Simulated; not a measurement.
**Single-point calculation of LaVO$_{3}$ (part 1 of 2)**

System: LaVO$_{3}$ (10 atoms in the cell).
Method: DFT PBE+U, scalar-relativistic, plane waves, PAW, Ueff = 3.25 eV on V d, spin-polarised.

The structure derives from an entry of the Crystallography Open Database. Figures and captions count atoms from 1; the log counts them from 0 in places.

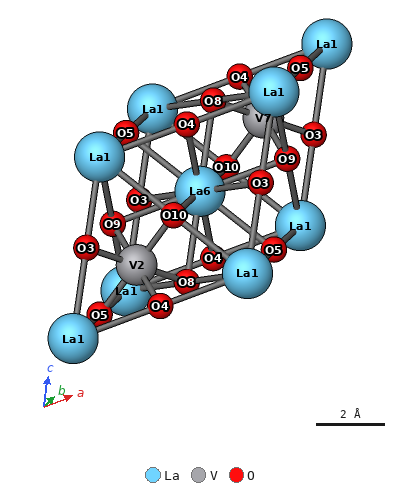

The structure as given in the input (ball-and-stick view of the cell of the calculation, seen slightly off an axis; atoms are numbered from 1 in the order of the input).

Results in brief:

- outcome: converged
- space group (tolerance 0.01 Å): Pm-3m (221)
- electrons treated: 84
- free energy: −21738.7536 eV
- Fermi energy: 13.745 eV
- gap on the k-point mesh: 1.34 eV
- net moment of the cell: 0.00 μB
- integrated absolute moment: 3.94 μB
- pressure: −0.96 GPa
- largest force (length of the vector): 0.150 eV/Å
- hardware: 4 threads of Arm Neoverse V1, 24 GiB of memory available, shared host
- wall time: 58 s (CPU time 3.7 min)
- peak memory: 1 GiB

The electronic state found may not be the lowest one. The program warns: another magnetic order may lie lower; the state was not tested for a lower one.

Input file:
```yaml
crystal:
  lattice:
    - [0.0, 3.9538707334, 3.9538707334]
    - [3.9538707334, 0.0, 3.9538707334]
    - [3.9538707334, 3.9538707334, 0.0]
  atoms:
    - { symbol: La, position: [0.0, 0.0, 0.0] }
    - { symbol: V, position: [0.25, 0.25, 0.25], spin: 2.0 }
    - { symbol: O, position: [0.0, 0.0, 0.5] }
    - { symbol: O, position: [0.5, 0.0, 0.0] }
    - { symbol: O, position: [0.0, 0.5, 0.0] }
    - { symbol: La, position: [0.5, 0.5, 0.5] }
    - { symbol: V, position: [0.75, 0.75, 0.75], spin: -2.0 }
    - { symbol: O, position: [0.5, 0.5, 1.0] }
    - { symbol: O, position: [1.0, 0.5, 0.5] }
    - { symbol: O, position: [0.5, 1.0, 0.5] }
basis:
  ecutwfc: 420
  ecutrho_ratio: 4
kpoints:
  mp_grid: { grid: [3, 3, 3] }
hamiltonian:
  xc: pbe
  hubbard: { sites: [{ species: V, l: d, u_eff: 3.25 }] }
scf:
  occupations: { method: gaussian, width: 0.05 }
output:
  forces: true
  stress: true
  eigenvalues: true
  populations: true
  hubbard: { sites: [{ species: La, l: f }, { species: V, l: d }] }
magnetization:
  spin_polarized: true
```

Launched with:
```bash
dft run input.yaml --threads 4 --pin off --max-ram 10240MiB --backend cpu --events-out ev --progress --plain --runs-dir out
```

The program's output:
```
La: projections on atomic orbitals take those of the free atom [Kr 4d10] 4f0 5s2 5p6 5d1 6s2, of charge +0.00 (hamiltonian.pseudopotentials.projection_atoms); the dataset's partial waves leave at most 1.9e-5 of an orbital's norm unspanned inside its sphere
V: projections on atomic orbitals take those of the free atom [Ne] 3s2 3p6 3d3 4s2, of charge +0.00 (hamiltonian.pseudopotentials.projection_atoms); the dataset's partial waves leave at most 5.8e-7 of an orbital's norm unspanned inside its sphere
O: projections on atomic orbitals take those of the free atom [He] 2s2 2p4, of charge +0.00 (hamiltonian.pseudopotentials.projection_atoms); the dataset's partial waves leave at most 1.9e-8 of an orbital's norm unspanned inside its sphere
Engine: dft, aarch64-unknown-linux-gnu
Pseudopotentials: kind: paw
Pseudopotential: La, paw, valence charge 11, recommended cutoff 420 eV (normal), La.paw
Pseudopotential: V, paw, valence charge 13, recommended cutoff 420 eV (normal), V.paw
Pseudopotential: O, paw, valence charge 6, recommended cutoff 420 eV (normal), O.paw
Functional definition: PBE
  parameter kappa = 0.804
  parameter beta = 0.06672455060314922
  exchange = pbe_x(kappa = kappa, mu = beta*pi^2/3)
  correlation = pbe_c(beta = beta)
Crystal: 10 atoms, lattice volume = 123.622 Å³
Basis set: ecut = 420 eV, 2421 PW (Γ), exchange–correlation on 80×80×80 points (8 copies of the dense FFT grid, shifted against one another)
Bands: 54, of which v1, the nominal top of the filled ones, is band 42 counted from 1 (41 counted from 0)
Symmetry: 48 space group operations
Space group: Fm-3m (ITA 225), of the structure as read, at distance tolerance 5.0e-5 Å
Magnetic group: BNS 225.121 (UNI 1623), of the structure as read, at distance tolerance 5.0e-5 Å
k-points: 4 of 27
Non-local potential: La, projectors of the file, l = 0: 3, l = 1: 2, l = 2: 2, l = 3: 3
Non-local potential: V, projectors of the file, l = 0: 3, l = 1: 2, l = 2: 3, l = 3: 1
Non-local potential: O, projectors of the file, l = 0: 2, l = 1: 2, l = 2: 1
PAW form: soft (Blöchl's): semilocal exchange-correlation on the pseudo side does not see the compensation charge
PAW one-centre angular grid: La, 590 points (default); XC on 64 Gauss nodes
PAW one-centre angular grid: V, 590 points (default); XC on 64 Gauss nodes
PAW one-centre angular grid: O, 110 points (default); XC on 64 Gauss nodes
Initial density: superposition of atomic densities (chi_scale 0.1, normalization cell, long waves kept (reshape's long-wave potential 0.00 eV rms))
Starting moments: Σ|m| = 4 μB on 2 of 10 sites
Starting magnetic order: antiferromagnet; a translation exchanges its spin sublattices: spin-degenerate at every k-point
Initial wavefunctions: pseudopotential atomic-orbital guess
Functional: x = pbe(κ = 0.804, μ = 0.2195149727645171), c = pbe(β = 0.06672455060314922)
SCF iter   1: F=—  HF=-21736.751957 eV  |F-HF|=—  |Δ(HF+E_count)|=         —  Δρ=2.98e-2 (↑2.98e-2 ↓2.98e-2)  dr2=2.78e0  dr2_m=1.52e-1  M=0.000 μB ∫|m|=4.115 μB  β_m=1.00  ethr=3.10e-3  ⟨swp⟩=4.0  Hψ=713  notcnv=0
preconditioner: auto → Kerker (q_TF=auto, 2.558 Å⁻¹)  [metal: Δε(μ)=0.053 eV  Ē_g=10.008 eV  σ=0.050 eV  W_gap=0.49  n_scr=26 (ndim 8)  ℏωp=26.7 eV  f_vac=0.000  D(μ)=17.41/eV (n_scr^D=282)]
spin=Collinear: Kerker preconditioning applied to the charge; magnetization (m = ρ↑ − ρ↓) channel mixes plain (no charge-response kernel on spin).
SCF iter   2: F=—  HF=-21736.998432 eV  |F-HF|=—  |Δ(HF+E_count)|=   2.46e-1  Δρ=1.50e-2 (↑1.50e-2 ↓1.50e-2)  dr2=7.08e-1  dr2_m=9.71e-3  M=0.000 μB ∫|m|=4.134 μB  β_m=1.00  ethr=3.10e-3  ⟨swp⟩=2.8  Hψ=374  notcnv=0  defer=4
preconditioner: auto → Resta (q_TF=auto, 2.558 Å⁻¹)  ε∞=7.5  [insulator: Δε(μ)=0.060 eV  Ē_g=10.450 eV  σ=0.050 eV  W_gap=0.53  n_scr=26 (ndim 8)  ℏωp=26.7 eV  f_vac=0.000  D(μ)=16.07/eV (n_scr^D=258)  ε∞_Penn≈7.5]
spin=Collinear: Resta preconditioning applied to the charge; magnetization (m = ρ↑ − ρ↓) channel mixes plain (no charge-response kernel on spin).
SCF iter   3: F=—  HF=-21737.321246 eV  |F-HF|=—  |Δ(HF+E_count)|=   3.23e-1  Δρ=8.56e-3 (↑8.56e-3 ↓8.56e-3)  dr2=2.46e-1  dr2_m=1.83e-3  M=0.000 μB ∫|m|=4.102 μB  β_m=1.00  ethr=8.43e-4  ⟨swp⟩=3.2  Hψ=344  notcnv=0  defer=4
SCF iter   4: F=—  HF=-21737.529959 eV  |F-HF|=—  |Δ(HF+E_count)|=   2.09e-1  Δρ=1.98e-3 (↑1.98e-3 ↓1.98e-3)  dr2=1.19e-2  dr2_m=2.61e-4  M=0.000 μB ∫|m|=4.092 μB  β_m=0.30  ethr=2.93e-4  ⟨swp⟩=4.0  Hψ=425  notcnv=0  defer=4
SCF iter   5: F=—  HF=-21737.621121 eV  |F-HF|=—  |Δ(HF+E_count)|=   9.12e-2  Δρ=1.44e-3 (↑1.44e-3 ↓1.44e-3)  dr2=7.19e-3  dr2_m=4.71e-4  M=0.000 μB ∫|m|=4.091 μB  β_m=1.00  ethr=1.42e-5  ⟨swp⟩=2.0  Hψ=350  notcnv=0  defer=19
SCF iter   6: F=—  HF=-21737.673614 eV  |F-HF|=—  |Δ(HF+E_count)|=   5.25e-2  Δρ=7.42e-4 (↑7.42e-4 ↓7.42e-4)  dr2=1.32e-3  dr2_m=1.07e-4  M=0.000 μB ∫|m|=4.075 μB  β_m=0.30  ethr=8.56e-6  ⟨swp⟩=2.2  Hψ=352  notcnv=0  defer=19
SCF iter   7: F=—  HF=-21737.701543 eV  |F-HF|=—  |Δ(HF+E_count)|=   2.79e-2  Δρ=4.57e-4 (↑4.57e-4 ↓4.57e-4)  dr2=2.24e-4  dr2_m=1.52e-4  M=0.000 μB ∫|m|=4.073 μB  β_m=1.00  ethr=1.57e-6  ⟨swp⟩=2.5  Hψ=380  notcnv=0  defer=19
SCF iter   8: F=—  HF=-21737.716495 eV  |F-HF|=—  |Δ(HF+E_count)|=   1.50e-2  Δρ=2.14e-4 (↑2.14e-4 ↓2.14e-4)  dr2=9.53e-5  dr2_m=3.42e-5  M=0.000 μB ∫|m|=4.068 μB  β_m=1.00  ethr=2.66e-7  ⟨swp⟩=3.0  Hψ=445  notcnv=0  defer=19
SCF iter   9: F=—  HF=-21737.724967 eV  |F-HF|=—  |Δ(HF+E_count)|=   8.47e-3  Δρ=1.85e-4 (↑1.85e-4 ↓1.85e-4)  dr2=1.25e-4  dr2_m=1.61e-5  M=0.000 μB ∫|m|=4.064 μB  β_m=0.30  ethr=1.13e-7  ⟨swp⟩=3.0  Hψ=435  notcnv=0  defer=19
Mixer restart at iter 9: flushing history
spin-set hold released at iteration 9 (settled: charge residual and site-moment steps within their bounds): the magnetisation degrees of freedom join the quasi-Newton model from the next iteration; the mixer history was flushed
SCF iter  10: F=—  HF=-21737.729773 eV  |F-HF|=—  |Δ(HF+E_count)|=   4.81e-3  Δρ=2.12e-4 (↑2.12e-4 ↓2.12e-4)  dr2=1.20e-4  dr2_m=2.64e-5  M=0.000 μB ∫|m|=4.063 μB  β_m=0.65  ethr=1.13e-7  ⟨swp⟩=2.8  Hψ=374  notcnv=0  defer=19
SCF iter  11: F=—  HF=-21737.735760 eV  |F-HF|=—  |Δ(HF+E_count)|=   5.99e-3  Δρ=1.44e-4 (↑1.44e-4 ↓1.44e-4)  dr2=1.30e-5  dr2_m=1.38e-5  M=0.000 μB ∫|m|=4.054 μB  β_m=0.78  ethr=1.13e-7  ⟨swp⟩=3.0  Hψ=469  notcnv=0  defer=19
SCF iter  12: F=—  HF=-21737.735776 eV  |F-HF|=—  |Δ(HF+E_count)|=   1.59e-5  Δρ=4.28e-5 (↑4.28e-5 ↓4.28e-5)  dr2=4.28e-6  dr2_m=1.28e-6  M=0.000 μB ∫|m|=4.053 μB  β_m=0.78  ethr=1.55e-8  ⟨swp⟩=2.2  Hψ=402  notcnv=0  defer=18
SCF iter  13: F=—  HF=-21737.735777 eV  |F-HF|=—  |Δ(HF+E_count)|=   7.64e-7  Δρ=1.78e-5 (↑1.78e-5 ↓1.78e-5)  dr2=8.55e-7  dr2_m=1.54e-7  M=0.000 μB ∫|m|=4.052 μB  β_m=0.75  ethr=5.09e-9  ⟨swp⟩=2.0  Hψ=370  notcnv=0  defer=18
SCF iter  14: F=—  HF=-21737.735777 eV  |F-HF|=—  |Δ(HF+E_count)|=   5.38e-8  Δρ=7.70e-6 (↑7.70e-6 ↓7.70e-6)  dr2=1.88e-7  dr2_m=7.07e-9  M=0.000 μB ∫|m|=4.052 μB  β_m=0.66  ethr=1.02e-9  ⟨swp⟩=2.0  Hψ=360  notcnv=0  defer=18
SCF iter  15: F=-21737.735777 eV  HF=-21737.735777 eV  |F-HF|=2.80e-9  |Δ(HF+E_count)|=   3.28e-8  Δρ=2.03e-6 (↑2.03e-6 ↓2.03e-6)  dr2=4.96e-9  dr2_m=2.99e-9  M=0.000 μB ∫|m|=4.052 μB  ethr=1.19e-10  ⟨swp⟩=9.8  Hψ=915  notcnv=0
SCF 1 converged in 15 iterations: F = -21737.735777 eV  dr2 = 4.96e-9
  greatest PAW one-centre occupation: 1.000 electrons in one spin orbital (limit 2), on the V atom at site 6 (counted from 0), in its partial waves of l = 0
Symmetry: 16 space group operations
k-points: 6 of 27
Initial density: read from a saved state, or passed on in memory by an earlier SCF of this step, an earlier step, the calling program or the single point that the run made first
Starting moments: Σ|m| = 4 μB on 2 of 10 sites; this step starts from the density that it was given
Initial wavefunctions: those read from a saved state, or passed on in memory by an earlier step or the calling program
the translation (0.5, 0.5, 0.5) carries every atom to within crystal.symmetry.tolerance of an atom of its element with the starting moment reversed, but both spin channels are solved: the run starts from a saved state that isn't shown to keep it, or this solve from the single point that its walk made first
iter 1 solved again at ethr=5.92e-12 eV; its pass at ethr=1.19e-6 eV (dr2=4.98e-9 eV) is discarded
SCF iter   1: F=—  HF=-21737.735777 eV  |F-HF|=—  |Δ(HF+E_count)|=         —  Δρ=2.03e-6 (↑2.03e-6 ↓2.03e-6)  dr2=4.98e-9  dr2_m=2.99e-9  M=0.000 μB ∫|m|=4.052 μB  ethr=5.92e-12  ⟨swp⟩=1.0  Hψ=2820  notcnv=0
preconditioner: auto → Resta (q_TF=auto, 2.558 Å⁻¹)  ε∞=7.2  [insulator: Δε(μ)=0.063 eV  Ē_g=10.730 eV  σ=0.050 eV  W_gap=0.56  n_scr=26 (ndim 8)  ℏωp=26.7 eV  f_vac=0.000  D(μ)=14.88/eV (n_scr^D=180)  ε∞_Penn≈7.2]
spin=Collinear: Resta preconditioning applied to the charge; magnetization (m = ρ↑ − ρ↓) channel mixes plain (no charge-response kernel on spin).
SCF iter   2: F=—  HF=-21738.800902 eV  |F-HF|=—  |Δ(HF+E_count)|=    1.07e0  Δρ=1.39e-2 (↑1.39e-2 ↓1.39e-2)  dr2=9.10e-1  dr2_m=6.50e-3  M=0.000 μB ∫|m|=3.989 μB  ethr=7.91e-6  ⟨swp⟩=1.0  Hψ=3704  notcnv=0
SCF iter   3: F=—  HF=-21738.608936 eV  |F-HF|=—  |Δ(HF+E_count)|=   1.92e-1  Δρ=2.62e-3 (↑2.62e-3 ↓2.62e-3)  dr2=2.86e-2  dr2_m=3.60e-4  M=0.000 μB ∫|m|=3.957 μB  ethr=2.21e-6  ⟨swp⟩=1.8  Hψ=2400  notcnv=0
SCF iter   4: F=—  HF=-21738.602579 eV  |F-HF|=—  |Δ(HF+E_count)|=   6.36e-3  Δρ=1.70e-4 (↑1.70e-4 ↓1.70e-4)  dr2=1.12e-4  dr2_m=9.15e-6  M=0.000 μB ∫|m|=3.966 μB  ethr=1.19e-6  ⟨swp⟩=1.0  Hψ=2020  notcnv=0
SCF iter   5: F=—  HF=-21738.602578 eV  |F-HF|=—  |Δ(HF+E_count)|=   1.07e-6  Δρ=6.38e-5 (↑6.38e-5 ↓6.38e-5)  dr2=1.71e-5  dr2_m=3.28e-7  M=0.000 μB ∫|m|=3.966 μB  ethr=1.61e-7  ⟨swp⟩=1.0  Hψ=1674  notcnv=0
SCF iter   6: F=—  HF=-21738.602575 eV  |F-HF|=—  |Δ(HF+E_count)|=   3.08e-6  Δρ=3.13e-5 (↑3.13e-5 ↓3.13e-5)  dr2=4.00e-6  dr2_m=4.13e-8  M=0.000 μB ∫|m|=3.966 μB  ethr=2.34e-8  ⟨swp⟩=1.0  Hψ=1826  notcnv=0
SCF iter   7: F=—  HF=-21738.602574 eV  |F-HF|=—  |Δ(HF+E_count)|=   9.78e-7  Δρ=3.32e-6 (↑3.32e-6 ↓3.29e-6)  dr2=7.02e-8  dr2_m=3.98e-10  M=0.000 μB ∫|m|=3.966 μB  ethr=1.19e-10  ⟨swp⟩=2.2  Hψ=1919  notcnv=0
SCF iter   8: F=-21738.602574 eV  HF=-21738.602574 eV  |F-HF|=7.85e-9  |Δ(HF+E_count)|=   1.36e-8  Δρ=1.35e-6 (↑1.35e-6 ↓1.35e-6)  dr2=8.41e-9  dr2_m=2.30e-11  M=0.000 μB ∫|m|=3.966 μB  ethr=8.70e-11  ⟨swp⟩=1.0  Hψ=1636  notcnv=0
SCF iter   9: F=-21738.602574 eV  HF=-21738.602574 eV  |F-HF|=7.97e-9  |Δ(HF+E_count)|=  1.46e-11  Δρ=1.36e-6 (↑1.36e-6 ↓1.36e-6)  dr2=8.54e-9  dr2_m=2.29e-11  M=0.000 μB ∫|m|=3.966 μB  ethr=1.00e-11  ⟨swp⟩=1.2  Hψ=1826  notcnv=0
SCF 2 converged in 9 iterations: F = -21738.602574 eV  dr2 = 8.54e-9
the translation (0.5, 0.5, 0.5) carries every atom to within crystal.symmetry.tolerance of an atom of its element with the starting moment reversed, but both spin channels are solved: the run starts from a saved state that isn't shown to keep it, or this solve from the single point that its walk made first
iter 1 solved again at ethr=1.03e-11 eV; its pass at ethr=3.10e-3 eV (dr2=8.64e-9 eV) is discarded
SCF iter   1: F=—  HF=-21738.602574 eV  |F-HF|=—  |Δ(HF+E_count)|=         —  Δρ=1.36e-6 (↑1.36e-6 ↓1.36e-6)  dr2=8.61e-9  dr2_m=2.37e-11  M=0.000 μB ∫|m|=3.966 μB  β_m=0.30  ethr=1.03e-11  ⟨swp⟩=6.2  Hψ=3370  notcnv=0
preconditioner: auto → Resta (q_TF=auto, 2.558 Å⁻¹)  ε∞=7.1  [insulator: Δε(μ)=1.017 eV  Ē_g=10.810 eV  σ=0.050 eV  W_gap=1.00  n_scr=26 (ndim 8)  ℏωp=26.7 eV  f_vac=0.000  D(μ)=0.00/eV (n_scr^D=0)  ε∞_Penn≈7.1]
spin=Collinear: Resta preconditioning applied to the charge; magnetization (m = ρ↑ − ρ↓) channel mixes plain (no charge-response kernel on spin).
SCF iter   2: F=-21738.602574 eV  HF=-21738.602574 eV  |F-HF|=7.13e-10  |Δ(HF+E_count)|=   1.74e-9  Δρ=3.62e-7 (↑3.62e-7 ↓3.62e-7)  dr2=7.83e-10  dr2_m=1.08e-11  M=0.000 μB ∫|m|=3.966 μB  ethr=1.03e-11  ⟨swp⟩=7.6  Hψ=1826  notcnv=0
SCF 3 converged in 2 iterations: F = -21738.602574 eV  dr2 = 7.83e-10
Symmetry: 4 space group operations
k-points: 10 of 27
the translation (0.5, 0.5, 0.5) carries every atom to within crystal.symmetry.tolerance of an atom of its element with the starting moment reversed, but both spin channels are solved: the run starts from a saved state that isn't shown to keep it, or this solve from the single point that its walk made first
iter 1 solved again at ethr=1.00e-12 eV; its pass at ethr=1.19e-6 eV (dr2=7.85e-10 eV) is discarded
```
